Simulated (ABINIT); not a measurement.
## Geometry relaxation, with input and output: SrHfO$_{3}$ (part 1 of 3)

- system: SrHfO$_{3}$ (5 atoms in the cell)
- method: Kohn-Sham DFT of a periodic cell, LDA, JTH PAW LDA v2.0, no spin polarisation (ABINIT 10.8.3)

The structure derives from an entry of the Crystallography Open Database.

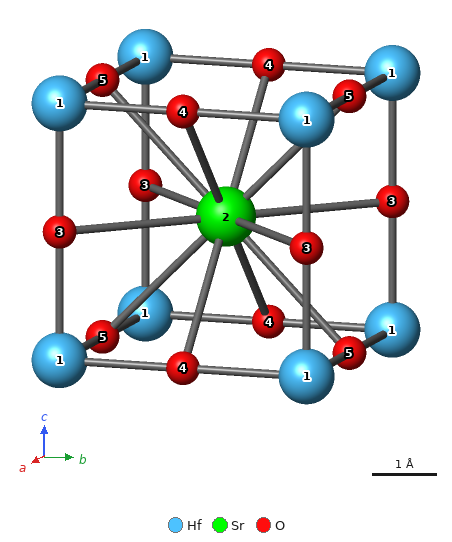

The structure as given in the input (ball-and-stick view of the cell of the calculation, seen slightly off an axis; atoms are numbered from 1 in the order of the input).

### The input
```
# Pseudopotentials
pp_dirpath "./"
pseudos "Hf.LDA_PW-JTH.xml, Sr.LDA_PW-JTH.xml, O.LDA_PW-JTH.xml"

# Structure
acell 3*1.0 Angstrom
rprim
     4.1138000000     0.0000000000     0.0000000000
     0.0000000000     4.1138000000     0.0000000000
     0.0000000000     0.0000000000     4.1138000000
ntypat 3
znucl 72 38 8
natom 5
typat 1 2 3 3 3
chkprim 0
chksymtnons 0
tolsym 1.0e-6
xred
            0.0            0.0            0.0
            1/2            1/2            1/2
            0.0            0.0            1/2
            0.0            1/2            0.0
            1/2            0.0            0.0

# Plane-wave basis
ecut 625.861884 eV
pawecutdg 45.0
pawovlp -1
ecutsm 0.5

# k points
kptopt 1
ngkpt 5 5 5
nshiftk 1
shiftk 0.0 0.0 0.0

# Exchange and correlation
ixc 7

# Bands and occupations
nband 24
occopt 3
tsmear 0.05 eV

# SCF cycle
nstep 80
tolvrs 1.0e-10

# Output
iomode 3
prteig 0
prtebands 0
prtwf 0
prtden 0

# Relaxation
ionmov 2
optcell 2
ntime 50
tolmxf 2.0e-5
dilatmx 1.08
```

Machine: 1 thread of Arm Neoverse V1, 24 GiB of memory available, shared host.

Run as:
```bash
abinit run.abi > log 2>&1
```

### Output
```
.Version 10.8.3 of ABINIT
 Symmetries : space group Pm -3 m (#221); Bravais cP (primitive cubic)
================================================================================
 Values of the parameters that define the memory need of the present run
     intxc =       0    ionmov =       2      iscf =      17    lmnmax =      18
     lnmax =       6     mgfft =      40  mpssoang =       3    mqgrid =    3001
     natom =       5  nloc_mem =       2    nspden =       1   nspinor =       1
    nsppol =       1      nsym =      48    n1xccc =       1    ntypat =       3
    occopt =       3   xclevel =       1
       mpw =        3127          nfft =       64000          nkpt =          10
 PAW method is used; the additional fine FFT grid is defined by:
   mgfftf=        54    nfftf =    157464
================================================================================
================================================================================

--------------------------------------------------------------------------------
------------- Echo of variables that govern the present computation ------------
--------------------------------------------------------------------------------
 -outvars: echo values of preprocessed input variables --------
            acell      1.8897261259E+00  1.8897261259E+00  1.8897261259E+00 Bohr
              amu      1.78490000E+02  8.76200000E+01  1.59994000E+01
          chkprim           0
      chksymtnons           0
          dilatmx      1.08000000E+00
             ecut      2.30000000E+01 Hartree
           ecutsm      5.00000000E-01 Hartree
           ionmov           2
              ixc           7
         kptrlatt        5    0    0      0    5    0      0    0    5
          kptrlen      3.88697767E+01
            natom           5
            nband          24
            ngfft          40      40      40
          ngfftdg          54      54      54
             nkpt          10
            nstep          80
             nsym          48
            ntime          50
           ntypat           3
           occopt           3
          optcell           2
        pawecutdg      4.50000000E+01 Hartree
          pawovlp     -1.0000000000E+00
           prtden           0
        prtebands           0
           prteig           0
            prtwf           0
            rprim      4.1138000000E+00  0.0000000000E+00  0.0000000000E+00
                       0.0000000000E+00  4.1138000000E+00  0.0000000000E+00
                       0.0000000000E+00  0.0000000000E+00  4.1138000000E+00
          spgroup         221
           tolmxf      2.00000000E-05
           tolsym      1.00000000E-06
           tolvrs      1.00000000E-10
           tsmear      1.83746611E-03 Hartree
            typat      1  2  3  3  3
           useylm           1
           xangst      0.0000000000E+00  0.0000000000E+00  0.0000000000E+00
                       2.0569000000E+00  2.0569000000E+00  2.0569000000E+00
                       0.0000000000E+00  0.0000000000E+00  2.0569000000E+00
                       0.0000000000E+00  2.0569000000E+00  0.0000000000E+00
                       2.0569000000E+00  0.0000000000E+00  0.0000000000E+00
            xcart      0.0000000000E+00  0.0000000000E+00  0.0000000000E+00
                       3.8869776684E+00  3.8869776684E+00  3.8869776684E+00
                       0.0000000000E+00  0.0000000000E+00  3.8869776684E+00
                       0.0000000000E+00  3.8869776684E+00  0.0000000000E+00
                       3.8869776684E+00  0.0000000000E+00  0.0000000000E+00
             xred      0.0000000000E+00  0.0000000000E+00  0.0000000000E+00
                       5.0000000000E-01  5.0000000000E-01  5.0000000000E-01
                       0.0000000000E+00  0.0000000000E+00  5.0000000000E-01
                       0.0000000000E+00  5.0000000000E-01  0.0000000000E+00
                       5.0000000000E-01  0.0000000000E+00  0.0000000000E+00
            znucl       72.00000   38.00000    8.00000

================================================================================

 chkinp: Checking input parameters for consistency.

================================================================================
== DATASET  1 ==================================================================

--- !DatasetInfo
iteration_state: {dtset: 1, }
dimensions: {natom: 5, nkpt: 10, mband: 24, nsppol: 1, nspinor: 1, nspden: 1, mpw: 3127, }
cutoff_energies: {ecut:  23.0, pawecutdg:  45.0, }
electrons: {nelect:   4.00000000E+01, charge:   0.00000000E+00, occopt:   3.00000000E+00, tsmear:   1.83746611E-03, }
meta: {optdriver: 0, ionmov: 2, optcell: 2, iscf: 17, paral_kgb: 0, }
...

 Exchange-correlation functional for the present dataset will be:
  LDA: Perdew-Wang 92 LSD fit to Ceperley-Alder data - ixc=7
  J.P.Perdew and Y.Wang, PRB 45, 13244 (1992)

 Real(R)+Recip(G) space primitive vectors, cartesian coordinates (Bohr,Bohr^-1):
 R(1)=  7.7739553  0.0000000  0.0000000  G(1)=  0.1286346  0.0000000  0.0000000
 R(2)=  0.0000000  7.7739553  0.0000000  G(2)=  0.0000000  0.1286346  0.0000000
 R(3)=  0.0000000  0.0000000  7.7739553  G(3)=  0.0000000  0.0000000  0.1286346
 Unit cell volume ucvol=  4.6981418E+02 bohr^3
 Angles (23,13,12)=  9.00000000E+01  9.00000000E+01  9.00000000E+01 degrees

 Coarse grid specifications (used for wave-functions):

 getcut: wavevector=  0.0000  0.0000  0.0000  ngfft=  40  40  40
         ecut(hartree)=     26.827   => boxcut(ratio)=   2.20681

 getcut : COMMENT -
  Note that boxcut > 2.2 ; recall that boxcut=Gcut(box)/Gcut(sphere) = 2
  is sufficient for exact treatment of convolution.
  Such a large boxcut is a waste : you could raise ecut
  e.g. ecut=   32.662217 Hartrees makes boxcut=2

 Fine grid specifications (used for densities):

 getcut: wavevector=  0.0000  0.0000  0.0000  ngfft=  54  54  54
         ecut(hartree)=     52.488   => boxcut(ratio)=   2.12989

--- Pseudopotential description ------------------------------------------------
- pspini: atom type   1  psp file is ./Hf.LDA_PW-JTH.xml
 Pseudopotential format is: paw10
 basis_size (lnmax)=  6 (lmn_size= 18), orbitals=   0   0   1   1   2   2
 Spheres core radius: rc_sph= 2.41119446
 Shapefunction is SIN type: shapef(r)=[sin(pi*r/rshp)/(pi*r/rshp)]**2
 Radius for shape functions =  2.41119446
 Compensation charge density is not taken into account in XC energy/potential

- pspini: atom type   2  psp file is ./Sr.LDA_PW-JTH.xml
 Pseudopotential format is: paw10
 basis_size (lnmax)=  6 (lmn_size= 18), orbitals=   0   0   1   1   2   2
 Spheres core radius: rc_sph= 2.20669967
 Shapefunction is SIN type: shapef(r)=[sin(pi*r/rshp)/(pi*r/rshp)]**2
 Radius for shape functions =  1.70850426
 Compensation charge density is not taken into account in XC energy/potential

- pspini: atom type   3  psp file is ./O.LDA_PW-JTH.xml
 Pseudopotential format is: paw10
 basis_size (lnmax)=  4 (lmn_size=  8), orbitals=   0   0   1   1
 Spheres core radius: rc_sph= 1.41465230
 Shapefunction is SIN type: shapef(r)=[sin(pi*r/rshp)/(pi*r/rshp)]**2
 Radius for shape functions =  1.20231231
 Compensation charge density is not taken into account in XC energy/potential

   5.14153942E+03                                ecore*ucvol(ha*bohr**3)
--------------------------------------------------------------------------------

================================================================================

=== [ionmov= 2] Broyden-Fletcher-Goldfarb-Shanno method (forces)
================================================================================

--- Iteration: ( 1/50) Internal Cycle: (1/1)
--------------------------------------------------------------------------------

---SELF-CONSISTENT-FIELD CONVERGENCE--------------------------------------------

--- !BeginCycle
iteration_state: {dtset: 1, itime: 1, icycle: 1, }
solver: {iscf: 17, nstep: 80, nline: 4, wfoptalg: 10, }
tolerances: {tolvrs: 1.00E-10, }
...

     iter   Etot(hartree)      deltaE(h)  residm     nres2
 ETOT  1  -128.63419584336    -1.286E+02 2.797E+00 4.313E+01
 ETOT  2  -130.31513839610    -1.681E+00 3.300E-02 1.189E+01
 ETOT  3  -130.29957976328     1.556E-02 1.252E-02 2.618E+00
 ETOT  4  -130.29223075102     7.349E-03 8.302E-03 2.531E-01
 ETOT  5  -130.29224234181    -1.159E-05 7.783E-03 3.980E-02
 ETOT  6  -130.29219329186     4.905E-05 4.579E-03 2.710E-03
 ETOT  7  -130.29219064642     2.645E-06 8.405E-03 2.434E-04
 ETOT  8  -130.29219204074    -1.394E-06 2.664E-03 3.858E-05
 ETOT  9  -130.29219207808    -3.734E-08 2.961E-03 5.622E-06
 ETOT 10  -130.29219207384     4.241E-09 1.258E-03 1.223E-07
 ETOT 11  -130.29219207351     3.295E-10 1.004E-03 1.029E-08
 ETOT 12  -130.29219207351    -8.129E-12 1.073E-03 2.556E-09
 ETOT 13  -130.29219207352    -2.899E-12 7.473E-04 1.484E-09
 ETOT 14  -130.29219207352     1.876E-12 7.180E-04 6.771E-11

 At SCF step   14       nres2   =  6.77E-11 < tolvrs=  1.00E-10 =>converged.

 Cartesian components of stress tensor (hartree/bohr^3)
  sigma(1 1)=  2.41247007E-04  sigma(3 2)=  0.00000000E+00
  sigma(2 2)=  2.41247007E-04  sigma(3 1)=  0.00000000E+00
  sigma(3 3)=  2.41247007E-04  sigma(2 1)=  0.00000000E+00

--- !ResultsGS
iteration_state: {dtset: 1, itime: 1, icycle: 1, }
comment   : Summary of ground state results
lattice_vectors:
- [  7.7739553,   0.0000000,   0.0000000, ]
- [  0.0000000,   7.7739553,   0.0000000, ]
- [  0.0000000,   0.0000000,   7.7739553, ]
lattice_lengths: [   7.77396,    7.77396,    7.77396, ]
lattice_angles: [ 90.000,  90.000,  90.000, ] # degrees, (23, 13, 12)
lattice_volume:   4.6981418E+02
convergence: {deltae:  1.876E-12, res2:  6.771E-11, residm:  7.180E-04, diffor: null, }
etotal    :  -1.30292192E+02
entropy   :   0.00000000E+00
fermie    :   1.20551899E-01
cartesian_stress_tensor: # hartree/bohr^3
- [  2.41247007E-04,   0.00000000E+00,   0.00000000E+00, ]
- [  0.00000000E+00,   2.41247007E-04,   0.00000000E+00, ]
- [  0.00000000E+00,   0.00000000E+00,   2.41247007E-04, ]
pressure_GPa:  -7.0977E+00
xred      :
- [  0.0000E+00,   0.0000E+00,   0.0000E+00, Hf]
- [  5.0000E-01,   5.0000E-01,   5.0000E-01, Sr]
- [  0.0000E+00,   0.0000E+00,   5.0000E-01,  O]
- [  0.0000E+00,   5.0000E-01,   0.0000E+00,  O]
- [  5.0000E-01,   0.0000E+00,   0.0000E+00,  O]
cartesian_forces: # hartree/bohr
- [ -0.00000000E+00,  -0.00000000E+00,  -0.00000000E+00, ]
- [ -0.00000000E+00,  -0.00000000E+00,  -0.00000000E+00, ]
- [ -0.00000000E+00,  -0.00000000E+00,  -0.00000000E+00, ]
- [ -0.00000000E+00,  -0.00000000E+00,  -0.00000000E+00, ]
- [ -0.00000000E+00,  -0.00000000E+00,  -0.00000000E+00, ]
force_length_stats: {min:   0.00000000E+00, max:   0.00000000E+00, mean:   0.00000000E+00, }
...

 Integrated electronic density in atomic spheres:
 ------------------------------------------------
 Atom  Sphere_radius  Integrated_density
    1        2.41119          9.70924155
    2        2.20670          7.25251500
    3        1.41465          4.52908046
    4        1.41465          4.52908046
    5        1.41465          4.52908046

---OUTPUT-----------------------------------------------------------------------
```

Timing: the LDA cell relaxation behind this (5 atoms in its input) needed 1.9 min (wall time) on one thread of Arm Neoverse V1. The machine was shared with other jobs.
